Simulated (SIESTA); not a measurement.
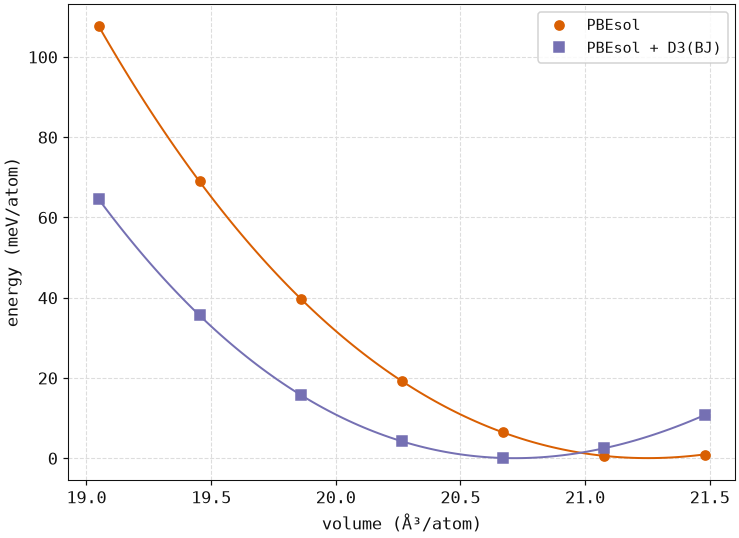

Plotted: energy against volume, with one curve for each functional, for PtSe₂ (space group P-3m1).

Computed with SIESTA 5.4.2: DFT in numerical atomic orbitals with pseudopotentials, no spin polarisation; energies at scaled volumes of the given cell, shape and fractions fixed, counted from the fit's minimum, third-order Birch-Murnaghan fit. All runs: no spin polarisation.

- k mesh: 8×8×5
- occupations: Fermi–Dirac
- smearing width: 0.05 eV
- potentials: PseudoDojo 0.4 standard, converted to PSML, two zetas on semicore shells

Give the values behind the plot as a table.

PBEsol:
| volume (Å³/atom) | energy (meV/atom) |
| --- | --- |
| 19.05 | 108 |
| 19.45 | 69 |
| 19.86 | 40 |
| 20.27 | 19 |
| 20.67 | 6 |
| 21.08 | 1 |
| 21.48 | 1 |

PBEsol + D3(BJ):
| volume (Å³/atom) | energy (meV/atom) |
| --- | --- |
| 19.05 | 64.54 |
| 19.45 | 35.63 |
| 19.86 | 15.72 |
| 20.27 | 4.19 |
| 20.67 | 0.06 |
| 21.08 | 2.49 |
| 21.48 | 10.75 |

Keep in mind: mulliken charges of long orbitals (PBEsol + D3(BJ)); short basis over semicore shells; spin-orbit coupling left out, heavy elements; shape and atomic fractions are frozen while scaling, which makes layered, chain and framework solids too stiff.

Wall times with 3 atoms in the input: PBEsol+D3(BJ) single point (7 runs), 39 to 44 s each; PBEsol equation of state, 4.1 min; PBEsol+D3(BJ) equation of state, 4.8 min. They ran on one thread of Intel Xeon 6975P-C (Granite Rapids). This isn't a like-for-like benchmark. The hosts were shared with other jobs.
